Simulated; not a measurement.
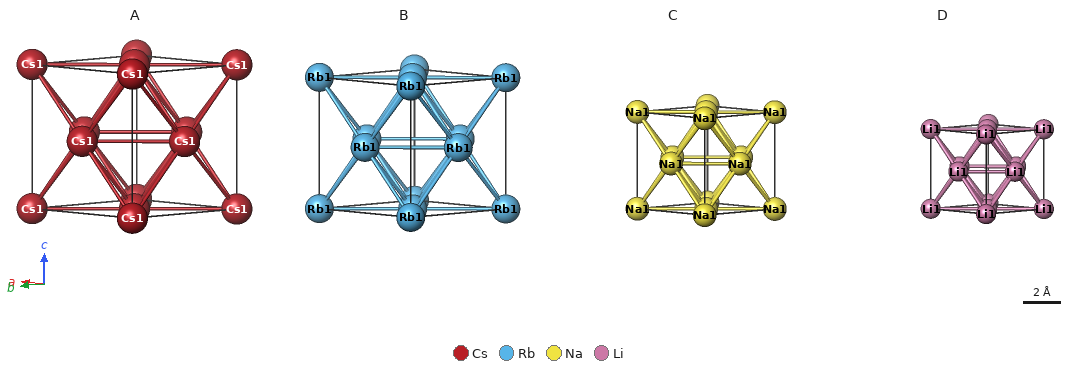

One structure type (space group Fm-3m for the parent) with different elements on its sites, each relaxed in cell and atoms to zero pressure (within 0.1 GPa). Style: ball-and-stick. Shown: the conventional cell (4 times the calculation's cell), from a free direction. Lengths and directions refer to the drawn axes.

Method: DFT r2SCAN, scalar-relativistic, plane waves, PAW. Set-up: plane-wave cutoff 500 eV; occupations gaussian; smearing width 0.1 eV; no spin polarisation. The k-mesh is chosen for each cell (10×10×10, 14×14×14, 16×16×16).

Give the formulas, and rank the crystals by volume per atom, smallest first.

D = Li (21.0 Å³), C = Na (37.6 Å³), B = Rb (93.8 Å³), A = Cs (124.2 Å³).

Time and hardware: 4 of the runs behind this (r2SCAN cell relaxation) took 1 to 20 s of wall time each, on 1 to 4 threads of AMD EPYC 9R45 (Zen 5) or Arm Neoverse V2. The hosts were shared, and the program was a development build.
